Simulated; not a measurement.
# Run report: CdAu, geometry relaxation

CdAu (Pm-3m, 2 atoms in the cell), computed with DFT PBEsol, scalar-relativistic, plane waves, PAW, no spin polarisation.

The structure derives from an entry of the Crystallography Open Database. Figures and captions count atoms from 1; the log counts them from 0 in places.

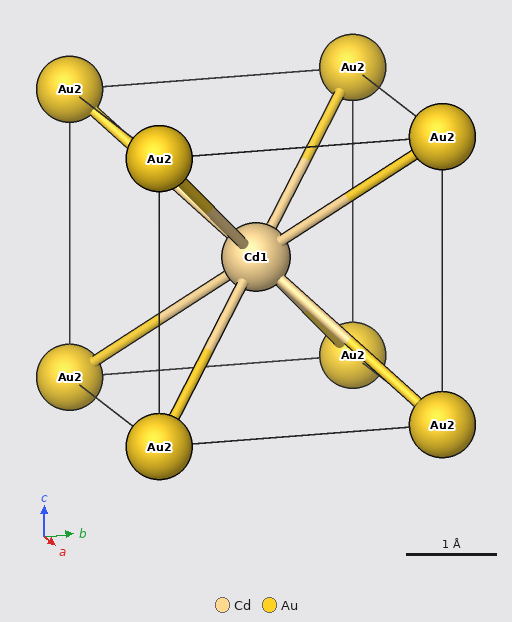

**Figure 1.** The structure as given in the input (ball-and-stick view of the cell of the calculation, seen slightly off an axis; atoms are numbered from 1 in the order of the input). An atom can appear more than once, as a periodic image.

**Results in brief**

| quantity | value |
| --- | --- |
| outcome | converged |
| space group (tolerance 0.01 Å) | Pm-3m (221) |
| electrons treated | 39 |
| free energy | −21191.5303 eV |
| Fermi energy | 18.419 eV |
| gap on the k-point mesh | none (metallic) |
| pressure | 0.00 GPa |
| final volume | 36.51 Å³ |
| largest force (length of the vector) at the end | under 0.001 eV/Å |
| final cell | a = 3.318 Å, b = 3.318 Å, c = 3.318 Å, α = 90.00°, β = 90.00°, γ = 90.00° |
| hardware | 1 thread of Arm Neoverse V1, 24 GiB of memory available, shared host |
| wall time | 16 s |
| peak memory | 0.36 GiB |

Spin–orbit coupling is left out, which matters for Au.

**Input**
```yaml
crystal:
  lattice:
    - [3.32, 0.0, 0.0]
    - [0.0, 3.32, 0.0]
    - [0.0, 0.0, 3.32]
  atoms:
    - { symbol: Cd, position: [0.5, 0.5, 0.5] }
    - { symbol: Au, position: [0.0, 0.0, 0.0] }
basis:
  ecutwfc: 420
kpoints:
  mp_grid: { grid: [12, 12, 12] }
hamiltonian:
  xc: pbesol
scf:
  occupations: { method: gaussian, width: 0.1 }
output:
  forces: true
  stress: true
  eigenvalues: true
  write_density: true
  write_potential: true
  elf: true
  volumetric_format: npy
relax:
  adjacent_minimum: "off"
  f_tol: 0.005
  max_steps: 80
  cell: { stress_tol: 0.05 }
```

Launch command:
```bash
dft run input.yaml --threads 1 --pin off --max-ram 2560MiB --backend cpu --events-out ev --progress --plain --runs-dir out
```

**What the program printed**
```
Engine: dft, aarch64-unknown-linux-gnu
Pseudopotentials: kind: paw
Pseudopotential: Cd, paw, valence charge 20, recommended cutoff 420 eV (normal), Cd.paw
Pseudopotential: Au, paw, valence charge 19, recommended cutoff 420 eV (normal), Au.paw
Functional definition: PBEsol
  exchange = pbesol_x
  correlation = pbesol_c
Crystal: 2 atoms, lattice volume = 36.594 Å³
Basis set: ecut = 420 eV, 739 PW (Γ), exchange–correlation on 48×48×48 points (8 copies of the dense FFT grid, shifted against one another)
Bands: 24, of which v1, the nominal top of the filled ones, is band 20 counted from 1 (19 counted from 0)
Symmetry: 48 space group operations
Space group: Pm-3m (ITA 221), of the structure as read, at distance tolerance 3.3e-5 Å
k-points: 84 of 1728
Non-local potential: Cd, projectors of the file, l = 0: 3, l = 1: 2, l = 2: 2, l = 3: 1
Non-local potential: Au, projectors of the file, l = 0: 3, l = 1: 2, l = 2: 2, l = 3: 1
PAW form: soft (Blöchl's): semilocal exchange-correlation on the pseudo side does not see the compensation charge
PAW frozen core: Cd, regenerated for the run's functional, and the local potential with it (the file was generated under x = pbe(κ = 0.804, μ = 0.2195149727645171), c = pbe(β = 0.06672455060314922))
PAW frozen core: Au, regenerated for the run's functional, and the local potential with it (the file was generated under x = pbe(κ = 0.804, μ = 0.2195149727645171), c = pbe(β = 0.06672455060314922))
PAW one-centre angular grid: Cd, 590 points (default); XC on 64 Gauss nodes
PAW one-centre angular grid: Au, 590 points (default); XC on 64 Gauss nodes
Initial density: superposition of atomic densities (neutral atoms: chi_scale 0, normalization atom), corrected by the library's trained network
Initial wavefunctions: pseudopotential atomic-orbital guess
Functional: x = pbesol(κ = 0.804, μ = 0.12345679012345678), c = pbesol(β = 0.046)
SCF iter   1: F=—  HF=-21191.531564 eV  |F-HF|=—  |Δ(HF+E_count)|=         —  Δρ=5.08e-3  dr2=6.75e-3  ethr=1.77e-3  ⟨swp⟩=5.4  Hψ=7787  notcnv=0
preconditioner: auto → Kerker (q_TF=auto, 2.757 Å⁻¹)  [metal: Δε(μ)=0.032 eV  Ē_g=12.808 eV  σ=0.100 eV  W_gap=0.18  n_scr=18 (ndim 8)  ℏωp=29.4 eV  f_vac=0.000  D(μ)=0.50/eV (n_scr^D=0)]
SCF iter   2: F=—  HF=-21191.530430 eV  |F-HF|=—  |Δ(HF+E_count)|=   1.13e-3  Δρ=1.84e-3  dr2=8.11e-4  ethr=1.73e-5  ⟨swp⟩=2.3  Hψ=3863  notcnv=0
SCF iter   3: F=—  HF=-21191.530243 eV  |F-HF|=—  |Δ(HF+E_count)|=   1.87e-4  Δρ=5.32e-4  dr2=4.71e-5  ethr=2.08e-6  ⟨swp⟩=2.2  Hψ=2771  notcnv=0  defer=1
SCF iter   4: F=—  HF=-21191.530232 eV  |F-HF|=—  |Δ(HF+E_count)|=   1.04e-5  Δρ=8.55e-5  dr2=2.75e-6  ethr=1.21e-7  ⟨swp⟩=2.1  Hψ=3071  notcnv=0  defer=1
SCF iter   5: F=—  HF=-21191.530232 eV  |F-HF|=—  |Δ(HF+E_count)|=   4.63e-7  Δρ=2.93e-5  dr2=3.49e-7  ethr=7.04e-9  ⟨swp⟩=2.3  Hψ=2904  notcnv=0  defer=1
SCF iter   6: F=-21191.530232 eV  HF=-21191.530232 eV  |F-HF|=1.87e-8  |Δ(HF+E_count)|=   9.37e-8  Δρ=9.93e-6  dr2=2.76e-8  ethr=2.56e-10  ⟨swp⟩=8.4  Hψ=11372  notcnv=0
SCF 1 converged in 6 iterations: F = -21191.530232 eV  dr2 = 2.76e-8
  greatest PAW one-centre occupation: 1.001 electrons in one spin orbital (limit 2), on the Au atom at site 1 (counted from 0), in its partial waves of l = 0
relax step   1: F+E_penalty+E_count = -21191.53023177 eV  Δ(F+E_penalty+E_count) = +0.000e0 eV  max|allowed force component| = 5.535e-29 eV/Å  Δτ_max = 0.0000 Å  P = -0.258 GPa  Ω = 36.594 Å³  (6 SCF iters, dr2 threshold 1.00e-7 eV, accepted)
Crystal: 2 atoms, lattice volume = 36.391 Å³
Initial density: handed on by an earlier stage of this run
Initial wavefunctions: those handed on with the density
iter 1 solved again at ethr=6.19e-7 eV; its pass at ethr=3.10e-3 eV (dr2=2.42e-4 eV) is discarded
SCF iter   1: F=—  HF=-21191.530292 eV  |F-HF|=—  |Δ(HF+E_count)|=         —  Δρ=6.45e-4  dr2=2.70e-4  ethr=6.19e-7  ⟨swp⟩=2.1  Hψ=9645  notcnv=0
preconditioner: auto → Kerker (q_TF=auto, 2.760 Å⁻¹)  [metal: Δε(μ)=0.033 eV  Ē_g=12.888 eV  σ=0.100 eV  W_gap=0.18  n_scr=18 (ndim 8)  ℏωp=29.5 eV  f_vac=0.000  D(μ)=0.49/eV (n_scr^D=0)]
SCF iter   2: F=—  HF=-21191.530237 eV  |F-HF|=—  |Δ(HF+E_count)|=   5.55e-5  Δρ=3.01e-4  dr2=5.52e-5  ethr=6.19e-7  ⟨swp⟩=2.0  Hψ=2264  notcnv=0
SCF iter   3: F=—  HF=-21191.530213 eV  |F-HF|=—  |Δ(HF+E_count)|=   2.38e-5  Δρ=1.04e-4  dr2=4.72e-6  ethr=1.42e-7  ⟨swp⟩=2.0  Hψ=2395  notcnv=0
SCF iter   4: F=—  HF=-21191.530212 eV  |F-HF|=—  |Δ(HF+E_count)|=   1.27e-6  Δρ=2.65e-5  dr2=1.84e-7  ethr=1.21e-8  ⟨swp⟩=2.0  Hψ=3588  notcnv=0
SCF iter   5: F=-21191.530212 eV  HF=-21191.530212 eV  |F-HF|=2.08e-8  |Δ(HF+E_count)|=   4.63e-8  Δρ=8.16e-6  dr2=2.85e-8  ethr=4.26e-10  ⟨swp⟩=7.5  Hψ=11124  notcnv=0
SCF 2 converged in 5 iterations: F = -21191.530212 eV  dr2 = 2.85e-8
relax step   2: F+E_penalty+E_count = -21191.53021180 eV  Δ(F+E_penalty+E_count) = +1.997e-5 eV  max|allowed force component| = 5.325e-30 eV/Å  Δτ_max = 0.0000 Å  P = +0.393 GPa  Ω = 36.391 Å³  energy of the carried Pulay correction = +6.310e-5 eV  (5 SCF iters, dr2 threshold 1.66e-7 eV, rejected (line search))
Crystal: 2 atoms, lattice volume = 36.514 Å³
iter 1 solved again at ethr=2.11e-7 eV; its pass at ethr=3.10e-3 eV (dr2=8.25e-5 eV) is discarded
SCF iter   1: F=—  HF=-21191.530341 eV  |F-HF|=—  |Δ(HF+E_count)|=         —  Δρ=3.85e-4  dr2=9.51e-5  ethr=2.11e-7  ⟨swp⟩=2.1  Hψ=9706  notcnv=0
preconditioner: auto → Kerker (q_TF=auto, 2.758 Å⁻¹)  [metal: Δε(μ)=0.030 eV  Ē_g=12.863 eV  σ=0.100 eV  W_gap=0.17  n_scr=18 (ndim 8)  ℏωp=29.5 eV  f_vac=0.000  D(μ)=0.50/eV (n_scr^D=0)]
SCF iter   2: F=—  HF=-21191.530351 eV  |F-HF|=—  |Δ(HF+E_count)|=   9.29e-6  Δρ=1.81e-4  dr2=1.95e-5  ethr=2.11e-7  ⟨swp⟩=2.0  Hψ=2276  notcnv=0
SCF iter   3: F=—  HF=-21191.530342 eV  |F-HF|=—  |Δ(HF+E_count)|=   8.80e-6  Δρ=6.15e-5  dr2=1.59e-6  ethr=5.00e-8  ⟨swp⟩=2.0  Hψ=2399  notcnv=0
SCF iter   4: F=—  HF=-21191.530322 eV  |F-HF|=—  |Δ(HF+E_count)|=   1.95e-5  Δρ=1.52e-5  dr2=6.07e-8  ethr=4.09e-9  ⟨swp⟩=2.0  Hψ=3588  notcnv=0
SCF iter   5: F=—  HF=-21191.530322 eV  |F-HF|=—  |Δ(HF+E_count)|=   1.50e-8  Δρ=4.72e-6  dr2=9.74e-9  ethr=1.56e-10  ⟨swp⟩=2.0  Hψ=3433  notcnv=0
SCF iter   6: F=—  HF=-21191.530322 eV  |F-HF|=—  |Δ(HF+E_count)|=   2.11e-9  Δρ=1.58e-6  dr2=7.48e-10  ethr=2.50e-11  ⟨swp⟩=2.1  Hψ=2843  notcnv=0
SCF iter   7: F=—  HF=-21191.530322 eV  |F-HF|=—  |Δ(HF+E_count)|=  1.09e-10  Δρ=4.34e-7  dr2=7.92e-11  ethr=1.92e-12  ⟨swp⟩=2.2  Hψ=3267  notcnv=0
SCF iter   8: F=-21191.530322 eV  HF=-21191.530322 eV  |F-HF|=0.00e0  |Δ(HF+E_count)|=  1.09e-11  Δρ=6.28e-8  dr2=1.20e-12  ethr=1.00e-12  ⟨swp⟩=5.0  Hψ=8072  notcnv=0
SCF 3 converged in 8 iterations: F = -21191.530322 eV  dr2 = 1.20e-12
relax step   3: F+E_penalty+E_count = -21191.53032234 eV  Δ(F+E_penalty+E_count) = -9.057e-5 eV  max|allowed force component| = 3.839e-29 eV/Å  Δτ_max = 0.0000 Å  P = -0.002 GPa  Ω = 36.514 Å³  energy of the carried Pulay correction = +2.502e-5 eV  (8 SCF iters, accepted)
Initial wavefunctions: pseudopotential atomic-orbital guess (no wavefunctions were taken with the density)
iter 1 solved again at ethr=1.60e-9 eV; its pass at ethr=3.10e-3 eV (dr2=6.23e-7 eV) is discarded
SCF iter   1: F=—  HF=-21191.530277 eV  |F-HF|=—  |Δ(HF+E_count)|=         —  Δρ=5.55e-6  dr2=1.90e-9  ethr=1.60e-9  ⟨swp⟩=4.3  Hψ=14604  notcnv=0
preconditioner: auto → Kerker (q_TF=auto, 2.758 Å⁻¹)  [metal: Δε(μ)=0.030 eV  Ē_g=12.862 eV  σ=0.100 eV  W_gap=0.17  n_scr=18 (ndim 8)  ℏωp=29.5 eV  f_vac=0.000  D(μ)=0.50/eV (n_scr^D=0)]
SCF iter   2: F=—  HF=-21191.530297 eV  |F-HF|=—  |Δ(HF+E_count)|=   1.99e-5  Δρ=2.70e-6  dr2=4.57e-10  ethr=4.87e-12  ⟨swp⟩=2.0  Hψ=3583  notcnv=0
SCF iter   3: F=—  HF=-21191.530297 eV  |F-HF|=—  |Δ(HF+E_count)|=  1.64e-10  Δρ=6.46e-7  dr2=3.72e-11  ethr=1.17e-12  ⟨swp⟩=3.0  Hψ=3648  notcnv=0
SCF iter   4: F=-21191.530297 eV  HF=-21191.530297 eV  |F-HF|=3.64e-12  |Δ(HF+E_count)|=  3.64e-12  Δρ=5.05e-8  dr2=9.82e-13  ethr=1.00e-12  ⟨swp⟩=5.2  Hψ=8321  notcnv=0
SCF 4 converged in 4 iterations: F = -21191.530297 eV  dr2 = 9.82e-13
relax step   4: F+E_penalty+E_count = -21191.53029663 eV  Δ(F+E_penalty+E_count) = +2.571e-5 eV  max|allowed force component| = 6.153e-29 eV/Å  Δτ_max = 0.0000 Å  P = -0.002 GPa  Ω = 36.514 Å³  stress off target by 1.70e-3 GPa  SCF on the basis re-selected at this cell (its energy is not comparable with the rows above)  (4 SCF iters)
```

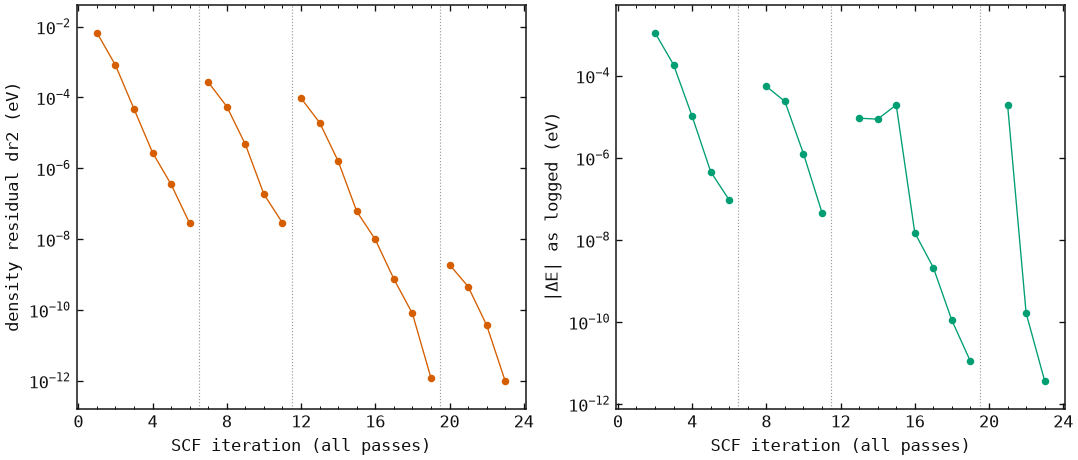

**Figure 2.** Convergence of the self-consistent field: density residual dr2 and size of the energy change against the SCF iteration. The dotted lines part the SCF passes of the relaxation: geometry steps, rejected trials and re-solves on a re-selected basis. The passes take 6, 5, 8 and 4 iterations.

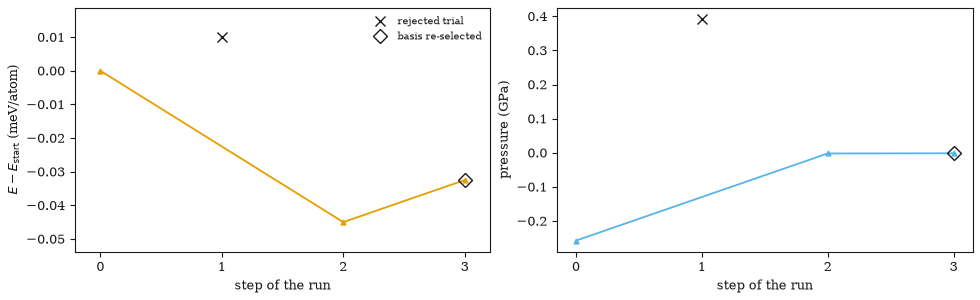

**Figure 3.** Progress of the relaxation, step by step (the first geometry is step 0 here and step 1 in the log). The energy falls by next to nothing (0.0 meV per atom) in 2 geometry steps. All forces vanish by symmetry, so only the cell relaxes. Pressure: −0.26 GPa at the start and 0.00 GPa at the end. The line search rejected the trial step at point 1 (counted from 0) and went back. The atoms keep their places relative to the cell (all moves are under 0.005 Å). The volume changes by −0.2 %, with a = b = c 3.320 → 3.318 Å (−0.1 %). The space group stays Pm-3m (No. 221). A last SCF at the same geometry on a re-selected plane-wave basis shifts the energy by +0.0 meV per atom.

```
basis re-selected at this cell: Δ(F+E_penalty+E_count) = +2.571e-5 eV, ΔP = +0.000 GPa vs the last step (what re-selecting the basis moved, of the pressure what is left beyond the Pulay correction that the steps carried, after the strain that the cell walked since its last selection, with what the two solves' SCF thresholds leave and, on support functions, any second-order correction that the steps lacked; it is no measure of the basis error at this ecutwfc). This SCF's stress stands 1.70e-3 GPa from its target on what of the cell is left free (relax.cell.stress_tol is 5.00e-2 GPa) and its largest allowed force component is 6.15e-29 eV/Å (relax.f_tol is 5.00e-3 eV/Å): within both
SCF converged after 4 iterations
Free energy (F): -21191.530297 eV
Harris-Foulkes:  -21191.530297 eV  (|F-HF|=3.64e-12)
Internal energy: -21191.527790 eV  (E = F + TS)
E sigma→0 (E₀):  -21191.529043 eV
Entropy (-TS):   -0.002507 eV (-1.253 meV/atom)
Fermi energy:    18.419029 eV
--- Per-component energies (eV) ---
  E_band       = -574.494130
  E_kinetic    = 1110.254811
  E_local      = -4451.165628  (includes V_loc(G=0)·N_el)
  E_nonlocal   = 112.605906
  E_hartree    = 2026.310901
  E_xc         = -403.102804
  E_vxc        = -497.067276  (∫ρ·V_xc dr)
  E_paw        = -13578.505080  (= ΣΔE_a)
  E_vpaw       = -901.745062  (= ΣTr[D̂ρ^β])
  E_aug_tail   = 0.001324  (compensation charges beyond the density's cutoff)
  E_ewald      = -6008.578660
  E_core_change = 0.651439  (= ΣΔE_core)
  E_smearing   = -0.002507  (= −TS)
  E_closure    = -0.000000  (closes the sum)
  Σ components = -21191.530297   (vs F -21191.530297, Δ=0.00e0)
--- Forces (eV/Å), atoms counted from 1 ---
  atom   1  Cd    -0.00000000    -0.00000000    -0.00000000
  atom   2  Au     0.00000000     0.00000000     0.00000000
  max |Σ_I F_I| component: 1.13e-28 eV/Å
--- Stress (GPa, compression-positive) ---
       -0.001702      -0.000000       0.000000
        0.000000      -0.001702       0.000000
        0.000000       0.000000      -0.001702
  P = ⅓ Tr σ = -0.0017 GPa (-0.017 kbar)
--- Band table (eV; the first three rows and the last of 84) ---
  k-point 0: bands = ["-87.5701", "-84.3527", "-45.4370", "-45.4370", "-45.4370", "-38.9559", "-38.9559", "-38.9559", "8.5420", "8.8940", "8.8940", "9.6665", "9.6665", "9.6665", "13.3819", "13.3819", "14.7186", "14.7186", "14.7186", "23.1237", "23.1237", "23.1237", "26.6462", "30.2854"]
  k-point 1: bands = ["-87.5701", "-84.3527", "-45.4376", "-45.4369", "-45.4369", "-38.9573", "-38.9559", "-38.9559", "8.6552", "8.9127", "8.9361", "9.6587", "9.6587", "9.6767", "13.3601", "13.4130", "14.6379", "14.6379", "14.7027", "22.2143", "23.3509", "23.3509", "27.2394", "30.2343"]
  k-point 2: bands = ["-87.5700", "-84.3526", "-45.4391", "-45.4368", "-45.4368", "-38.9611", "-38.9557", "-38.9557", "8.9478", "8.9647", "9.0945", "9.6377", "9.6377", "9.7050", "13.2993", "13.4976", "14.4299", "14.4299", "14.6592", "20.5306", "23.9971", "23.9971", "27.8707", "30.0899"]
  k-point 83: bands = ["-87.5689", "-84.3517", "-45.4441", "-45.4441", "-45.4441", "-38.9734", "-38.9734", "-38.9734", "9.1762", "9.1762", "9.1762", "10.1257", "10.1257", "12.5556", "12.5556", "12.5556", "15.1582", "15.1582", "20.2939", "20.6120", "22.2986", "22.2986", "22.2986", "23.7363"]
--- Relaxed structure (3 steps of the walk, 2 accepted, 1 SCFs on fresh bases) ---
  F+E_penalty+E_count = -21191.53029663 eV   max|allowed force component| = 6.153e-29 eV/Å   (the final SCF, on the basis selected at the relaxed cell)
  cell:  # Å, volume = 36.5138 Å³
    - [3.317560496964161, 3.209883240645393e-35, 0.0]
    - [3.209883240645393e-35, 3.317560496964161, 0.0]
    - [0.0, 0.0, 3.317560496964161]
  atoms:
    - { symbol: Cd, position: [0.5000000000000001, 0.5000000000000001, 0.5000000000000001] }
    - { symbol: Au, position: [-8.793288556255128e-48, 8.793288556255128e-48, 4.396644278127564e-48] }
```

**Trajectory as extended XYZ (Å, eV, eV/Å), 4 frames, from step=1 to step=4**
```
2
Lattice="3.3200 0.0000 0.0000 0.0000 3.3200 0.0000 0.0000 0.0000 3.3200" Properties=species:S:1:pos:R:3:forces:R:3 step=1 energy=-21191.53023 pressure_GPa=-0.26
Cd    1.6600    1.6600    1.6600    0.0000   0.0000   0.0000
Au    0.0000    0.0000    0.0000    0.0000   0.0000   0.0000
2
Lattice="3.3139 0.0000 0.0000 0.0000 3.3139 0.0000 0.0000 0.0000 3.3139" Properties=species:S:1:pos:R:3:forces:R:3 step=2 energy=-21191.53021 pressure_GPa=0.39 accepted=F
Cd    1.6569    1.6569    1.6569    0.0000   0.0000   0.0000
Au    0.0000    0.0000    0.0000    0.0000   0.0000   0.0000
2
Lattice="3.3176 0.0000 0.0000 0.0000 3.3176 0.0000 0.0000 0.0000 3.3176" Properties=species:S:1:pos:R:3:forces:R:3 step=3 energy=-21191.53032 pressure_GPa=-0.00
Cd    1.6588    1.6588    1.6588    0.0000   0.0000   0.0000
Au    0.0000    0.0000    0.0000    0.0000   0.0000   0.0000
2
Lattice="3.3176 0.0000 0.0000 0.0000 3.3176 0.0000 0.0000 0.0000 3.3176" Properties=species:S:1:pos:R:3:forces:R:3 step=4 energy=-21191.53030 pressure_GPa=-0.00
Cd    1.6588    1.6588    1.6588    0.0000   0.0000   0.0000
Au    0.0000    0.0000    0.0000    0.0000   0.0000   0.0000
```

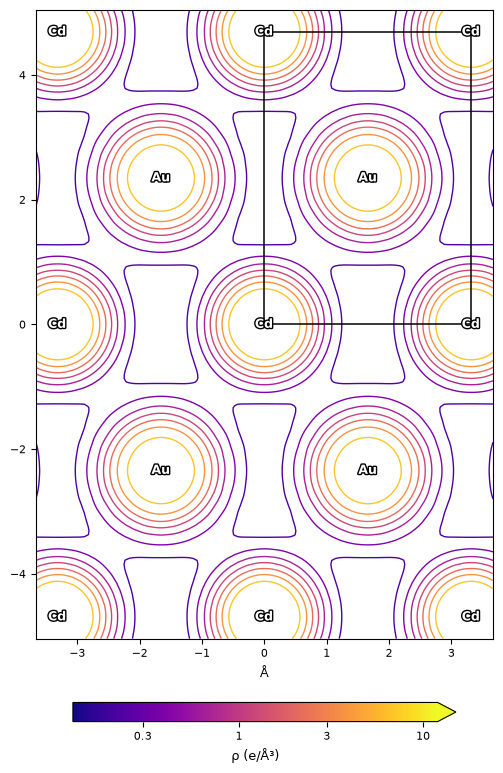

**Figure 4.** Valence charge density (pseudo) on the (101) plane of the conventional cell. The section cuts through Cd and Au sites. Cd–Au (2.87 Å): ρ at the midpoint is about 0.26 e/Å³. Away from the nuclei the density in this plane falls to 0.13 e/Å³ at its lowest. The fields are those of the smooth PAW valence density.
